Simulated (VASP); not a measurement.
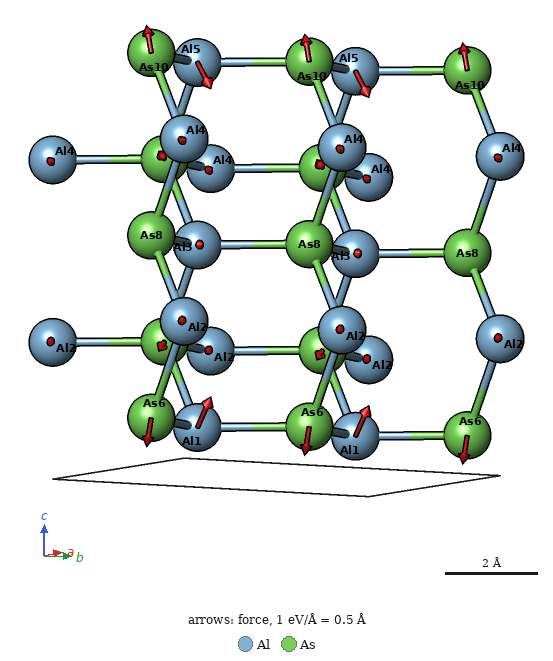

Starting geometry of a slab of composition AlAs with the computed forces as red arrows. The picture is a ball-and-stick view of the 1 × 2 repeat of the cell, outlined in the plane, without the vacuum, seen from a free direction.

The run lets the atoms move in a fixed cell.

Computed with Kohn-Sham DFT of a periodic cell, PBEsol, VASP PAW PBE potentials, recommended in VASP 6.6.1.

Input file:
```
SYSTEM = AlAs
PREC = Accurate
ENCUT = 520
EDIFF = 1E-6
ISMEAR = 0
SIGMA = 0.05
LREAL = .False.
LASPH = .True.
NELM = 80
ALGO = Normal
ISIF = 2
LWAVE = .False.
LCHARG = .False.
LDIPOL = .True.
IDIPOL = 3
DIPOL = 0.5 0.5 0.500
GGA = PS
IBRION = 2
NSW = 100
EDIFFG = -0.015
KPAR = 8
```

Launched with:
```bash
cat potpaw_PBE.64/Al/POTCAR potpaw_PBE.64/As/POTCAR > POTCAR
mpirun -np 8 vasp_std > vasp.out
```

### Is this structure relaxed? If not, where do the atoms go?

It isn't relaxed: the largest force vector, on Al atoms, is 1.75 eV/Å. The atoms end up moving mostly along the starting forces (cosine between the two patterns 0.86). The largest moves relative to the structure's centre, 0.57 Å, are those of Al atoms. By element the largest moves are Al 0.57 Å, As 0.26 Å. The cell stays as it was. Near-neighbour distances that change, for instance: Al–As 2.451 → 2.488 Å, Al–As 2.451 → 2.425 Å, Al–As 2.451 → 2.468 Å. Bond angles that change, for instance: Al–As–Al 109.5° → 88.2°, Al–As–Al 109.5° → 93.5°, As–Al–As 109.5° → 124.1°. After 16 geometry steps the energy has fallen by 1.482 eV per cell of the calculation. Largest force component: 1.3 eV/Å at the start, 0.014 eV/Å at the end.

The PBEsol relaxation behind this (10 atoms in its input) took 8.8 min of wall time on 8 MPI ranks of Intel Xeon Platinum 8488C (Sapphire Rapids). The host was shared with other jobs.
